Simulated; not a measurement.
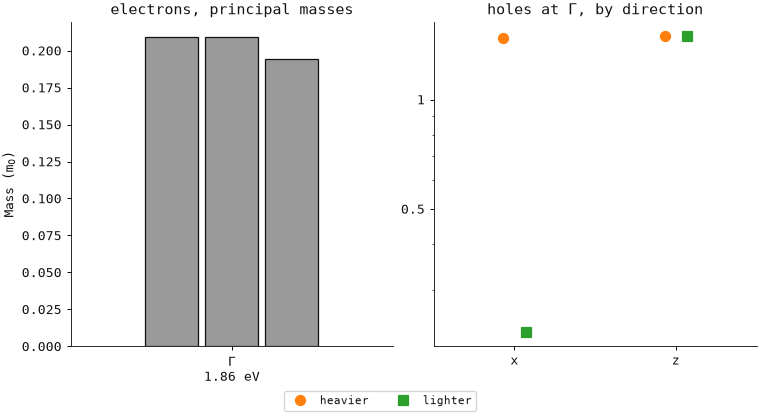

Effective masses at the band extrema of wurtzite AgI, space group P6_3mc, 4 atoms in the cell, in a cell relaxed beforehand (a = 4.650 Å, c = 7.598 Å (hexagonal axes)), in units of the free-electron mass, from finite differences of the levels. Left, the three principal masses of each conduction valley, with its energy above the valence top; right, the masses of the bands that meet at the valence top.

r2SCAN, built-in PAW set, no spin polarisation, no spin-orbit coupling, 6×6×4 k mesh, 500 eV cutoff.

What are the masses of the lowest valley?

Answer. It lies at Γ, 1.86 eV above the valence top, with one mass of 0.194 and two of 0.209. Its 1 equivalent valley gives a density-of-states mass N^(2/3) (m1 m2 m3)^(1/3) = 0.204.

How do the hole masses depend on direction?

Answer. Along x (in the plane) 1.47 and 0.23; along z (along c) 1.49 and 1.49.

Not shown: a further valence band at Γ, 0.063 eV under the top. Spin-orbit coupling would mix bands so close.

Spin-orbit coupling is left out, which matters for I. The PAW data sets were made with another functional. LDA, GGA and most meta-GGA functionals understate gaps. Without spin-orbit coupling the bands that meet at the top aren't the heavy and light holes of experiment. An understated gap makes light masses too light.

The run behind this (4 atoms in its input) took 2.1 min of wall time on one thread of Arm Neoverse N1, with a peak memory of 0.65 GiB. Command: `dft run input.yaml --threads 1 --pin off --max-ram 3072MiB --backend cpu --events-out ev --progress --plain --runs-dir out`. The host was shared, and the program was a development build.
